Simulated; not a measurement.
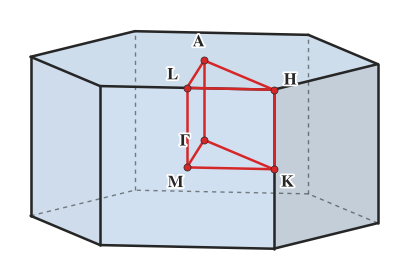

The figure shows the first Brillouin zone with its special points and a band path. Crystal: Ir, coordinates from a relaxation with the program, DFT PBE, scalar-relativistic, plane waves, PAW. The drawing is computed from the coordinates (standard cell, symmetry found to 0.002 Å).

Labels and path follow the convention of Hinuma et al. (2017), as computed by seekpath.

> What lattice type do the shape and the labels point to?

A primitive hexagonal lattice (hP; extended symbol hP2). The zone is a hexagonal prism in its combinatorial type: 8 faces (6 with 4 edges, 2 with 6 edges), 18 edges, 12 vertices.

> In which order does the conventional band path visit the special points?

Γ–M–K–Γ–A–L–H–A | L–M | H–K

Cost: a run of the PBE cell relaxation behind this (2 atoms in its input) took 35 s on one thread of Arm Neoverse V1, with a peak memory of 0.39 GiB. The host was shared with other jobs. The program was a development build.
